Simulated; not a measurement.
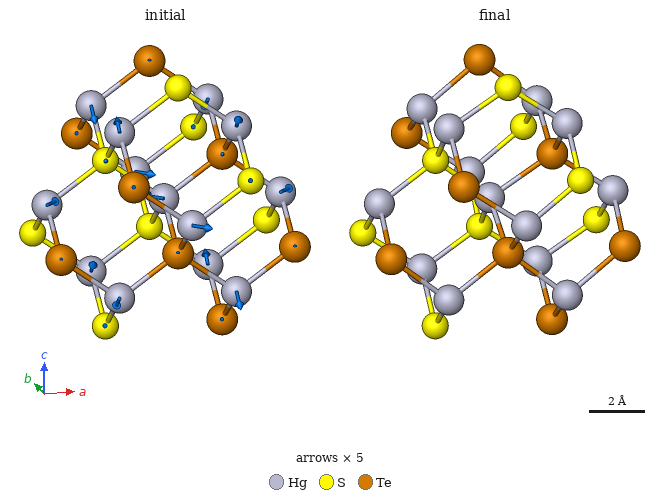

The structure of a crystal of Hg₂TeS (set up in Ima2) before (left) and after (right) a relaxation, at one scale. The blue arrows give the displacements (the part carried along by the change of the cell is left out), 5 times their true length.

Style: ball-and-stick. Shown: the atoms within 5.8 Å of the atom that moves most (axes of the conventional cell (2 times the calculation's cell)), slightly off an axis. Lengths and directions refer to the drawn axes.

Case: 4 of 8 Te sites taken by S, cell and atoms relaxed.

Level of theory: DFT PBEsol, scalar-relativistic, plane waves, PAW.

Input
```yaml
crystal:
  lattice:
    - [-6.1939112819, -6.1939112819, 0.0]
    - [0.0, -6.1939112819, 6.1939112819]
    - [-6.1939112819, 0.0, 6.1939112819]
  atoms:
    - { symbol: Hg, position: [0.0, 0.0, 0.5] }
    - { symbol: Hg, position: [0.5, 0.0, 0.5] }
    - { symbol: Hg, position: [0.0, 0.5, 0.5] }
    - { symbol: Hg, position: [0.5, 0.5, 0.5] }
    - { symbol: Hg, position: [0.0, 0.0, 0.0] }
    - { symbol: Hg, position: [0.5, 0.0, 0.0] }
    - { symbol: Hg, position: [0.0, 0.5, 0.0] }
    - { symbol: Hg, position: [0.5, 0.5, 0.0] }
    - { symbol: S, position: [0.125, 0.125, 0.125] }
    - { symbol: Te, position: [0.625, 0.125, 0.125] }
    - { symbol: S, position: [0.125, 0.625, 0.125] }
    - { symbol: S, position: [0.625, 0.625, 0.125] }
    - { symbol: Te, position: [0.125, 0.125, 0.625] }
    - { symbol: S, position: [0.625, 0.125, 0.625] }
    - { symbol: Te, position: [0.125, 0.625, 0.625] }
    - { symbol: Te, position: [0.625, 0.625, 0.625] }
basis:
  ecutwfc: 420
kpoints:
  mp_grid: { grid: [6, 6, 6] }
hamiltonian:
  xc: pbesol
scf:
  occupations: { method: gaussian, width: 0.1 }
output:
  forces: true
  stress: true
  eigenvalues: true
relax:
  adjacent_minimum: "off"
  f_tol: 0.015
  max_steps: 60
  cell: { stress_tol: 0.15 }
```

Run as
```bash
dft run input.yaml --threads 2 --pin off --max-ram 5120MiB --backend cpu --events-out ev --progress --plain --runs-dir out
```

> Describe what moved and what it gained.

The run was cut off at its time limit before it had confirmed the relaxation, so the last structure need not be the relaxed one. Over 3 geometry steps the energy falls by 46.9 meV per atom. Largest force component: 1.2 eV/Å at the start, 0.026 eV/Å at the end. Pressure: 1.09 GPa at the start and 0.01 GPa at the end. The largest moves relative to the cell, 0.19 Å, are those of Hg1, Hg4, Hg5 and Hg8. Hg4 goes along [−1 1 0]. Largest moves by element: Hg 0.19 Å, S 0.03 Å, Te 0.02 Å. Cell: a 8.760 → 8.754 Å (−0.1 %), b 8.760 → 8.765 Å (+0.1 %), c 12.388 → 12.413 Å (+0.2 %). Volume +0.2 %. Near-neighbour distances that change, for instance: Hg2–S14 2.682 → 2.536 Å, Hg6–Te10 2.682 → 2.806 Å, Hg1–Te13 2.682 → 2.794 Å, Hg1–S9 2.682 → 2.575 Å. Bond angles that change, for instance: S9–Hg1–S14 109.5° → 116.9°, Te13–Hg1–Te15 109.5° → 102.6°, Hg1–S14–Hg6 109.5° → 115.3°. The space group stays Ima2 (No. 46). The run took 21 min on 2 threads of Arm Neoverse V1 (shared host), peak memory 2.5 GiB.
